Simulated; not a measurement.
**Cs: 5 runs along one coordinate**

System: Cs (I4/mmm, 1 atom in the cell).
Method: DFT LDA, scalar-relativistic, plane waves, PAW, no spin polarisation.

The 5 runs differ only in the geometry, by a strain of the cell at fixed fractional positions. Against run 3, the strain is εxx = η and εyy = η. The structure derives from an entry of the Crystallography Open Database.

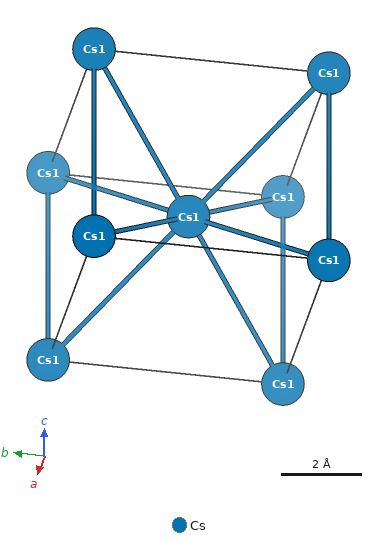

Figure 1. The structure of run 3 (ball-and-stick view of the cell 2 times as large as that of the calculation, set on its symmetry axes, seen at an oblique angle; atoms are numbered from 1 in the order of the input).

### Input of run 3
```yaml
crystal:
  lattice:
    - [-3.0225, 3.0225, 2.7807]
    - [3.0225, -3.0225, 2.7807]
    - [3.0225, 3.0225, -2.7807]
  atoms:
    - { symbol: Cs, position: [0.0, 0.0, 0.0] }
basis:
  ecutwfc: 420
kpoints:
  mp_grid: { grid: [12, 12, 12] }
hamiltonian:
  xc: lda
scf:
  occupations: { method: gaussian, width: 0.15 }
output:
  forces: true
  stress: true
  eigenvalues: true
```

Command:
```bash
dft run input.yaml --threads 1 --pin off --max-ram 1228MiB --backend cpu --events-out ev --progress --plain --runs-dir out
```

Run 4 differs from it as follows:
```diff
-    - [-3.0225, 3.0225, 2.7807]
-    - [3.0225, -3.0225, 2.7807]
-    - [3.0225, 3.0225, -2.7807]
+    - [-3.1434, 3.1434, 2.7807]
+    - [3.1434, -3.1434, 2.7807]
+    - [3.1434, 3.1434, -2.7807]
```

### Results, with one run withheld

| run | strain parameter η (%) | free energy per atom, from the lowest run given (meV) | pressure (GPa) |
| --- | --- | --- | --- |
| 1 | −8.0000 | 8.31 | 0.31 |
| 2 | −4.0000 | 0.00 | 0.06 |
| 3 | 0.0000 | 2.57 | −0.13 |
| 4 | 4.0000 | ? | ? |
| 5 | 8.0000 | 32.00 | −0.35 |

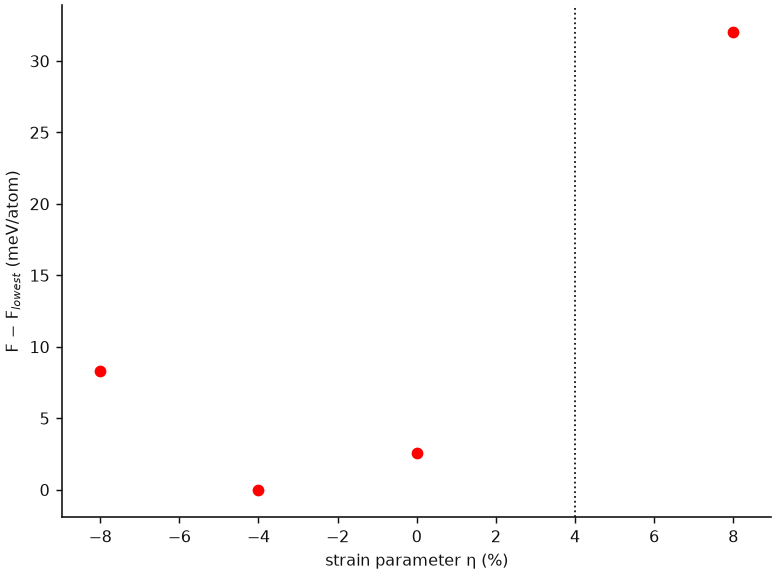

Figure 2. Free energy per atom of the runs given; the dotted line marks run 4.

Estimate the energy of run 4 from the others.

A quadratic polynomial in the coordinate, fitted to the 4 runs given, misses them by at most 0.61 meV per atom. With x = η + 1.0000, it reads F = 0.89564 + 0.93821 x + 0.2807 x² (meV per atom). At run 4 it gives 12.60 meV per atom, and the run itself gives 13.86. The fit has its minimum at η = −2.6712 %.

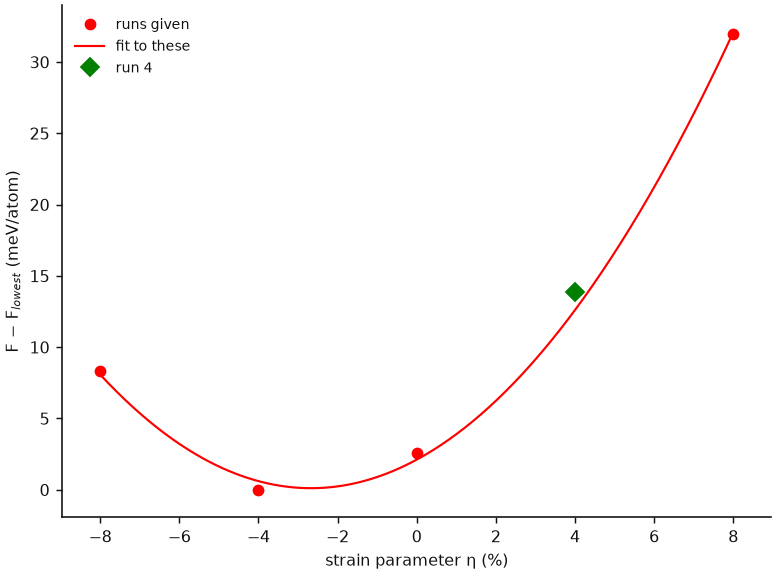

Figure 3. The fit and the withheld run.

### Output, shortened to warnings, some set-up lines, iterations and results (run 4)
```
Basis set: ecut = 420 eV, 2153 PW (Γ)
Symmetry: 16 space group operations
k-points: 163 of 1728
Initial density: superposition of atomic densities (neutral atoms: chi_scale 0, normalization atom), corrected by the library's trained network
[...]
SCF iter   1: F=—  HF=-5504.859037 eV  |F-HF|=—  |Δ(HF+E_count)|=         —  Δρ=1.88e-3  dr2=2.89e-3  ethr=1.77e-3  ⟨swp⟩=5.9  Hψ=11741  notcnv=0
SCF iter   2: F=—  HF=-5504.858250 eV  |F-HF|=—  |Δ(HF+E_count)|=   7.87e-4  Δρ=1.02e-3  dr2=1.02e-3  ethr=3.21e-5  ⟨swp⟩=2.8  Hψ=3498  notcnv=0
SCF iter   3: F=—  HF=-5504.858243 eV  |F-HF|=—  |Δ(HF+E_count)|=   6.96e-6  Δρ=2.03e-4  dr2=1.11e-4  ethr=1.14e-5  ⟨swp⟩=3.0  Hψ=2198  notcnv=0
SCF iter   4: F=—  HF=-5504.858281 eV  |F-HF|=—  |Δ(HF+E_count)|=   3.81e-5  Δρ=8.52e-5  dr2=1.88e-5  ethr=1.23e-6  ⟨swp⟩=1.4  Hψ=1526  notcnv=0
SCF iter   5: F=—  HF=-5504.858283 eV  |F-HF|=—  |Δ(HF+E_count)|=   2.14e-6  Δρ=3.14e-5  dr2=1.88e-6  ethr=2.09e-7  ⟨swp⟩=1.8  Hψ=1703  notcnv=0
SCF iter   6: F=-5504.858283 eV  HF=-5504.858283 eV  |F-HF|=5.32e-8  |Δ(HF+E_count)|=   1.10e-7  Δρ=5.54e-6  dr2=6.15e-8  ethr=1.11e-9  ⟨swp⟩=4.3  Hψ=7828  notcnv=0
SCF 1 converged in 6 iterations: F = -5504.858283 eV  dr2 = 6.15e-8
SCF converged after 6 iterations
Free energy (F): -5504.858283 eV
Harris-Foulkes:  -5504.858283 eV  (|F-HF|=5.32e-8)
Internal energy: -5504.842919 eV  (E = F + TS)
E sigma→0 (E₀):  -5504.850601 eV
Entropy (-TS):   -0.015365 eV (-15.365 meV/atom)
Fermi energy:    2.187681 eV
--- Per-component energies (eV) ---
  E_band       = -92.199001
  E_kinetic    = 140.955749
  E_local      = -388.147081  (includes V_loc(G=0)·N_el)
  E_nonlocal   = 32.715386
  E_hartree    = 135.049741
  E_xc         = -171.190726
  E_vxc        = -124.500399  (∫ρ·V_xc dr)
  E_paw        = -4902.993674  (= ΣΔE_a)
  E_vpaw       = -23.321742  (= ΣTr[D̂ρ^β])
  E_aug_tail   = -0.000001  (compensation charges beyond the density's cutoff)
  E_ewald      = -351.502869
  E_core_change = 0.270556  (= ΣΔE_core)
  E_smearing   = -0.015365  (= −TS)
  E_closure    = 0.000000  (closes the sum)
  Σ components = -5504.858283   (vs F -5504.858283, Δ=0.00e0)
--- Forces (eV/Å), atoms counted from 1 ---
  atom   1  Cs     0.00000000    -0.00000000    -0.00000000
  max |Σ_I F_I| component: 2.76e-30 eV/Å
--- Stress (GPa, compression-positive) ---
       -0.284344       0.000000       0.000000
        0.000000      -0.284344      -0.000000
        0.000000      -0.000000      -0.210917
  P = ⅓ Tr σ = -0.2599 GPa (-2.599 kbar)
```

Cost: 5 timed runs behind this (LDA single point) needed 2.4 to 6.5 s of wall time each (median 5.3 s), on one thread (processor not recorded). The program was a development build.
